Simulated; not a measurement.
Geometry relaxation of Al$_{4}$Ga$_{4}$N$_{7}$ (charge +3) (part 3 of 3)

Continued. System: Al$_{4}$Ga$_{4}$N$_{7}$ (defect cell, 15 atoms in the cell, total charge +3). Method: DFT PBE, scalar-relativistic, plane waves, PAW, no spin polarisation; cutoff 420 eV, 4×4×4 k-mesh, Gaussian smearing of 0.05 eV. The structure derives from a Materials Project entry. It belongs to a series of runs on one base structure; here: atom 12 (N) set half-way to the vacancy, atoms relaxed in the symmetry of that start.

Geometry of the input (Å; fractional positions):
```
1.5861  -2.7472  5.1428
1.5861  -2.7472  -5.1428
3.1722  5.4944  0.0000
Al 0.9996  0.0004  0.5000
Al 0.4996  0.5004  0.5000
Al 0.9996  0.0004  -0.0000
Al 0.4996  0.5004  -0.0000
Ga 0.9153  0.4180  0.3333
Ga 0.4153  0.9180  0.3333
Ga 0.9153  0.4180  0.8333
Ga 0.4153  0.9180  0.8333
N  0.2225  0.1108  0.3333
N  0.7225  0.6108  0.8333
N  0.2225  0.1108  0.8333
N  0.7683  -0.1016  0.4167
N  0.3141  0.6859  0.5000
N  0.8141  0.1859  -0.0000
N  0.3141  0.6859  0.0000
```

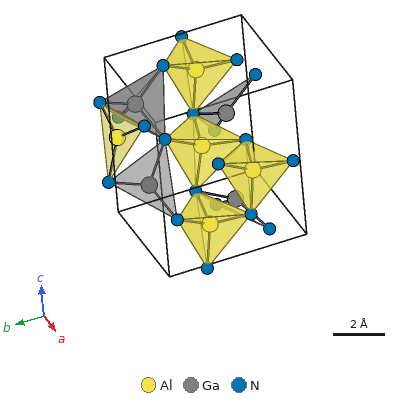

**Figure 1.** The geometry at step 8 of the log (polyhedral view of the cell of the calculation, seen at an oblique angle; polyhedra are completed across the faces of the cell).

Trajectory as extended XYZ, continued:
```
15
Lattice="1.5861 -2.7472 5.1428 1.5861 -2.7472 -5.1428 3.1722 5.4944 0.0000" Properties=species:S:1:pos:R:3:forces:R:3 step=3 energy=-20004.61037
Al    3.3465   -0.0910    5.3390    6.1505  -3.1836   3.9099
Al    3.2869    0.0179   -0.1411    0.3855  -0.9123   0.2838
Al    1.6827   -2.8158    5.1921   -0.2606  -0.2696   0.3428
Al    1.6029   -2.8755   -0.2028    0.8857   0.3503   0.0820
Ga    3.0329   -1.7767    2.8444    0.4246  -0.5677   0.0558
Ga    3.0129   -1.7938   -2.4501    0.3480  -0.1688   0.0858
Ga    4.8512    1.0694    2.3875    0.2759   0.0383  -0.3554
Ga    4.7457    0.9353   -2.6888    0.0421   0.1722  -0.1431
N     1.7355    0.7693    0.7125    0.1270   0.0811  -0.3527
N     4.8326    0.8650    0.4975   -0.0899   0.0161   0.2961
N     3.3645    3.5984    0.5392   -0.3615  -0.1185  -0.0791
N     2.1244    0.6000    4.5996   -7.2503   3.8089  -3.2198
N     3.0998    0.1302   -2.0385   -0.6275   0.5219  -0.5734
N     1.4922   -2.7217    3.2653    0.1748   0.0804  -0.2191
N     1.4074   -2.7792   -2.0382   -0.2255   0.1528  -0.1119
15
Lattice="1.5861 -2.7472 5.1428 1.5861 -2.7472 -5.1428 3.1722 5.4944 0.0000" Properties=species:S:1:pos:R:3:forces:R:3 step=4 energy=-20005.70875
Al    3.3841   -0.1168    5.3515    1.6964  -0.9930   1.3460
Al    3.3201   -0.0393   -0.1531    0.0253  -0.6401   0.2886
Al    1.6743   -2.8329    5.2094    0.0320  -0.0211   0.1048
Al    1.6471   -2.8600   -0.2151    0.6312   0.2484   0.1138
Ga    3.0330   -1.8071    2.8572    0.3413  -0.3590  -0.2125
Ga    3.0255   -1.7982   -2.4250    0.1689  -0.0507  -0.3565
Ga    4.8774    1.1013    2.3501    0.0306  -0.0124  -0.1644
Ga    4.7486    0.9582   -2.7130   -0.0520   0.0951   0.0913
N     1.7680    0.7347    0.7056   -0.1731   0.3123  -0.2560
N     4.8295    0.8715    0.4893    0.1348  -0.0783  -0.0321
N     3.3829    3.5818    0.5224   -0.6289   0.0143  -0.0667
N     1.9656    0.6567    4.6973   -2.2645   1.3682  -0.2924
N     3.0900    0.1578   -2.0720    0.0024   0.0772  -0.3325
N     1.4854   -2.7124    3.2627   -0.0433   0.0525  -0.0693
N     1.3865   -2.7634   -2.0496    0.0987  -0.0130  -0.1617
15
Lattice="1.5861 -2.7472 5.1428 1.5861 -2.7472 -5.1428 3.1722 5.4944 0.0000" Properties=species:S:1:pos:R:3:forces:R:3 step=5 energy=-20006.07565
Al    3.3528   -0.1067    5.4744    0.1430  -0.3985   0.0394
Al    3.3144   -0.0666   -0.1369   -0.1519   0.0157   0.1863
Al    1.6654   -2.8328    5.1902    0.1135   0.0414   0.0006
Al    1.6576   -2.8213   -0.2133   -0.2415  -0.0168   0.0671
Ga    3.0870   -1.9062    2.7656   -0.1055  -0.0398  -0.1713
Ga    3.0714   -1.8281   -2.4170   -0.1669  -0.0864  -0.2686
Ga    4.8954    1.1018    2.3061   -0.0188  -0.1225   0.0524
Ga    4.7675    0.9817   -2.7171    0.1701   0.1147   0.1616
N     1.7538    0.7343    0.6973   -0.0613   0.3291  -0.1071
N     4.8277    0.8834    0.4572    0.0768  -0.0894  -0.1543
N     3.3511    3.5890    0.5151   -0.4652   0.0245  -0.1047
N     1.8379    0.7323    4.8247    0.0613   0.2388   0.4294
N     3.1380    0.1340   -2.0945    0.2098  -0.1425  -0.2452
N     1.5015   -2.7150    3.2283    0.1350   0.1513   0.0554
N     1.3963   -2.7478   -2.0627    0.3029  -0.0201   0.0582
15
Lattice="1.5861 -2.7472 5.1428 1.5861 -2.7472 -5.1428 3.1722 5.4944 0.0000" Properties=species:S:1:pos:R:3:forces:R:3 step=6 energy=-20006.19195
Al    3.3297   -0.1137    5.5425   -0.3116   0.1423   0.0066
Al    3.2864   -0.0386   -0.1539   -0.0341  -0.2800   0.1608
Al    1.6655   -2.8240    5.1467   -0.0168  -0.0526   0.0051
Al    1.6176   -2.8089   -0.1821    0.0346   0.1152   0.3966
Ga    3.1111   -1.9396    2.6647    0.5317   0.1293  -0.6749
Ga    3.0481   -1.8638   -2.4344    0.6835   0.6533  -0.3106
Ga    4.9272    1.0632    2.3041   -0.3440   0.1183  -0.2943
Ga    4.8309    1.0089   -2.7030   -0.3576  -0.5934  -0.2583
N     1.7329    0.7459    0.6745   -0.0960   0.1373   0.0246
N     4.8207    0.8763    0.4368    0.0829   0.0567   0.1563
N     3.3030    3.6075    0.5106   -0.0506   0.0471  -0.0999
N     1.7737    0.7792    5.0082    0.0992  -0.0314   0.3339
N     3.1759    0.1058   -2.1549    0.1975  -0.1445   0.2111
N     1.5521   -2.7183    3.1919   -0.1886  -0.1319   0.2212
N     1.4432   -2.7479   -2.0341   -0.2282  -0.1667   0.1214
15
Lattice="1.5861 -2.7472 5.1428 1.5861 -2.7472 -5.1428 3.1722 5.4944 0.0000" Properties=species:S:1:pos:R:3:forces:R:3 step=7 energy=-20006.45573
Al    3.2905   -0.1111    5.6172   -0.1383   0.4029  -0.5295
Al    3.2581   -0.0244   -0.1392    0.0423  -0.1320  -0.0244
Al    1.6623   -2.8115    5.1113   -0.0477  -0.1214  -0.0616
Al    1.5820   -2.7924   -0.1427    0.0078   0.0702   0.1421
Ga    3.1773   -1.9929    2.4892   -0.2902   0.1515  -0.9268
Ga    3.0742   -1.8468   -2.4532   -0.0568   0.0798  -0.5028
Ga    4.9265    1.0336    2.2931    0.0485   0.1183   0.1324
Ga    4.8643    0.9927   -2.7057   -0.0992  -0.0977  -0.1274
N     1.7071    0.7645    0.6655   -0.0343  -0.0222   0.1072
N     4.8123    0.8744    0.4333   -0.0306   0.0888   0.0290
N     3.2496    3.6258    0.5008    0.1947   0.0166  -0.1064
N     1.7092    0.8211    5.1713    0.1256  -0.2365   1.1509
N     3.2363    0.0767   -2.1782   -0.0862  -0.2762   0.6709
N     1.6000   -2.7222    3.1582    0.2368   0.0172   0.1924
N     1.4685   -2.7556   -2.0033    0.1283  -0.0593  -0.1459
15
Lattice="1.5861 -2.7472 5.1428 1.5861 -2.7472 -5.1428 3.1722 5.4944 0.0000" Properties=species:S:1:pos:R:3:forces:R:3 step=8 energy=-20006.85335
Al    3.2990   -0.1098    5.6333   -0.2695   0.5674  -0.6497
Al    3.2515   -0.0220   -0.1225   -0.0307  -0.1377  -0.3126
Al    1.6683   -2.8071    5.0916   -0.0509  -0.1036  -0.2411
Al    1.5714   -2.7953   -0.1311    0.1070   0.1095   0.1447
Ga    3.1704   -2.0082    2.3573   -0.0931   0.1701  -0.9241
Ga    3.0588   -1.8380   -2.5048   -0.1071   0.1731  -0.6838
Ga    4.9481    1.0309    2.2945   -0.0227   0.1971   0.2359
Ga    4.8739    0.9800   -2.7104   -0.1881  -0.2372   0.0647
N     1.7011    0.7745    0.6569   -0.0620  -0.0276   0.0359
N     4.8145    0.8697    0.4360   -0.0411   0.0815   0.0082
N     3.2468    3.6352    0.4909    0.0804  -0.0342  -0.0988
N     1.6611    0.8479    5.3550    0.3640  -0.3993   1.3768
N     3.2323    0.0565   -2.1769   -0.0588  -0.2131   0.7891
N     1.6279   -2.7184    3.1435    0.0815  -0.0295   0.3013
N     1.4931   -2.7640   -1.9958    0.2910  -0.1168  -0.0471
15
Lattice="1.5861 -2.7472 5.1428 1.5861 -2.7472 -5.1428 3.1722 5.4944 0.0000" Properties=species:S:1:pos:R:3:forces:R:3 step=9 energy=-20007.06869
Al    3.3003   -0.0953    5.6347   -0.1706   0.6521  -0.8650
Al    3.2437   -0.0212   -0.1123   -0.0585  -0.2016  -0.5201
Al    1.6666   -2.8046    5.0627   -0.0541  -0.0774  -0.3066
Al    1.5705   -2.7956   -0.1039    0.1822   0.1454  -0.0047
Ga    3.1746   -2.0140    2.2535   -0.3852   0.0598   1.3852
Ga    3.0246   -1.8180   -2.6020    0.0274  -0.1020  -0.3652
Ga    4.9739    1.0243    2.3120   -0.0618   0.0943   0.2451
Ga    4.8760    0.9499   -2.6987   -0.1673  -0.1093   0.0756
N     1.6877    0.7951    0.6120   -0.1190   0.0100  -0.0740
N     4.8132    0.8631    0.4447   -0.0145   0.0905   0.0821
N     3.2452    3.6458    0.4852   -0.0222  -0.0848  -0.0312
N     1.6253    0.8761    5.5459    0.5389  -0.2429  -0.7059
N     3.2257    0.0298   -2.1708   -0.0021  -0.1079   0.8692
N     1.6534   -2.7221    3.1286    0.0702  -0.0604   0.3333
N     1.5371   -2.7813   -1.9743    0.2363  -0.0663  -0.1184
15
Lattice="1.5861 -2.7472 5.1428 1.5861 -2.7472 -5.1428 3.1722 5.4944 0.0000" Properties=species:S:1:pos:R:3:forces:R:3 step=10 energy=-20007.38775
Al    3.2866   -0.0369    5.4439   -0.2441   0.0735   0.0271
Al    3.2402   -0.0255   -0.1106    0.0427  -0.0892   0.0649
Al    1.6402   -2.8028    5.0548   -0.0285   0.1868   0.0485
Al    1.6061   -2.7813   -0.0958    0.2625  -0.0877   0.0494
Ga    3.1823   -2.0321    2.3596    0.0657  -0.1258   0.1555
Ga    3.0279   -1.7988   -2.7084    0.0382   0.0866  -0.1247
Ga    4.9837    1.0038    2.3620   -0.0113   0.0219  -0.1498
Ga    4.8305    0.9074   -2.7029   -0.0552  -0.0683   0.1958
N     1.6661    0.8439    0.5321   -0.0767   0.1614  -0.1825
N     4.8043    0.8763    0.4884   -0.0207  -0.0222  -0.0175
N     3.2595    3.6469    0.4798   -0.2063  -0.0978  -0.1666
N     1.6431    0.8865    5.6036    0.1339  -0.0535  -0.2046
N     3.2225   -0.0054   -2.0561    0.0542   0.0029   0.2388
N     1.6213   -2.7484    3.1526   -0.0239   0.0422   0.0481
N     1.6037   -2.8017   -1.9854    0.0703  -0.0303   0.0203
15
Lattice="1.5861 -2.7472 5.1428 1.5861 -2.7472 -5.1428 3.1722 5.4944 0.0000" Properties=species:S:1:pos:R:3:forces:R:3 step=11 energy=-20007.40759
Al    3.2460   -0.0030    5.4255    0.2799   0.0042  -0.1850
Al    3.2322   -0.0296   -0.0785   -0.0122   0.0985  -0.1595
Al    1.6224   -2.7849    5.0505    0.0077  -0.2409  -0.0707
Al    1.6280   -2.7799   -0.0883   -0.2953   0.0703  -0.0570
Ga    3.2030   -2.0673    2.4035   -0.0740   0.0559   0.1210
Ga    3.0481   -1.7936   -2.7602   -0.0121  -0.0192   0.0885
Ga    5.0030    0.9923    2.3611   -0.0105   0.0299   0.1404
Ga    4.8232    0.8935   -2.7001    0.0918   0.0181  -0.0654
N     1.6411    0.8847    0.4713    0.0133  -0.0500   0.1008
N     4.7953    0.8791    0.4961   -0.0006  -0.0068  -0.0236
N     3.2387    3.6430    0.4543    0.0277   0.0404   0.0455
N     1.6299    0.8978    5.6404   -0.0213   0.0315   0.0398
N     3.2458   -0.0334   -2.0159   -0.0362  -0.0062  -0.0278
N     1.6133   -2.7619    3.1497    0.0209  -0.0109   0.0252
N     1.6481   -2.8049   -1.9918    0.0205  -0.0145   0.0278
15
Lattice="1.5861 -2.7472 5.1428 1.5861 -2.7472 -5.1428 3.1722 5.4944 0.0000" Properties=species:S:1:pos:R:3:forces:R:3 step=12 energy=-20007.41651
Al    3.2572   -0.0120    5.4109   -0.0057  -0.0077   0.0189
Al    3.2333   -0.0251   -0.0894   -0.0147  -0.0126   0.0126
Al    1.6245   -2.7965    5.0535    0.0163   0.0051  -0.0112
Al    1.6166   -2.7818   -0.0905    0.0084   0.0198   0.0014
Ga    3.1977   -2.0553    2.3972    0.0072   0.0025  -0.0039
Ga    3.0419   -1.7873   -2.7455    0.0235   0.0051  -0.0003
Ga    5.0025    0.9951    2.3643   -0.0286  -0.0070  -0.0015
Ga    4.8298    0.8949   -2.7021   -0.0187  -0.0080   0.0153
N     1.6444    0.8750    0.4882   -0.0058   0.0029  -0.0031
N     4.7968    0.8770    0.4961    0.0062  -0.0023   0.0023
N     3.2412    3.6409    0.4597   -0.0012  -0.0016   0.0069
N     1.6336    0.8956    5.6302   -0.0130  -0.0056  -0.0008
N     3.2403   -0.0204   -2.0210   -0.0009  -0.0038  -0.0063
N     1.6162   -2.7616    3.1548    0.0109   0.0157  -0.0182
N     1.6420   -2.8065   -1.9888    0.0163  -0.0022  -0.0115
15
Lattice="1.5861 -2.7472 5.1428 1.5861 -2.7472 -5.1428 3.1722 5.4944 0.0000" Properties=species:S:1:pos:R:3:forces:R:3 step=13 energy=-20007.41669
Al    3.2567   -0.0123    5.4137    0.0023   0.0009  -0.0047
Al    3.2325   -0.0263   -0.0891    0.0016   0.0023   0.0012
Al    1.6253   -2.7959    5.0523   -0.0012  -0.0025  -0.0023
Al    1.6163   -2.7803   -0.0905   -0.0036  -0.0023  -0.0032
Ga    3.1985   -2.0550    2.3971    0.0001  -0.0039   0.0011
Ga    3.0450   -1.7887   -2.7455   -0.0051   0.0030  -0.0001
Ga    5.0002    0.9943    2.3637    0.0066   0.0044   0.0007
Ga    4.8285    0.8953   -2.7004    0.0014   0.0003   0.0023
N     1.6444    0.8749    0.4878    0.0020  -0.0007  -0.0010
N     4.7967    0.8769    0.4951   -0.0020  -0.0009  -0.0006
N     3.2406    3.6414    0.4605   -0.0001   0.0005   0.0027
N     1.6327    0.8950    5.6306    0.0018   0.0020  -0.0011
N     3.2403   -0.0217   -2.0212    0.0031   0.0009  -0.0015
N     1.6172   -2.7605    3.1531   -0.0052   0.0000   0.0030
N     1.6430   -2.8052   -1.9896   -0.0015  -0.0042   0.0034
```

Key numbers:

```json
{"quantity": "outcome", "value": "converged"}
{"quantity": "electrons treated", "value": "96"}
{"quantity": "free energy", "value": "−20007.4167 eV"}
{"quantity": "Fermi energy", "value": "7.326 eV"}
{"quantity": "gap on the k-point mesh", "value": "none (metallic)"}
{"quantity": "pressure", "value": "16.34 GPa"}
{"quantity": "final volume", "value": "179.27 Å³"}
{"quantity": "largest force (length of the vector) at the end", "value": "0.008 eV/Å"}
{"quantity": "hardware", "value": "4 threads of Arm Neoverse V1, 24 GiB of memory available, shared host"}
{"quantity": "wall time", "value": "3.3 min (CPU time 13 min)"}
{"quantity": "peak memory", "value": "0.76 GiB"}
```

Remarks:

The program warns: the SCF threshold is looser than advised for the printed stress.
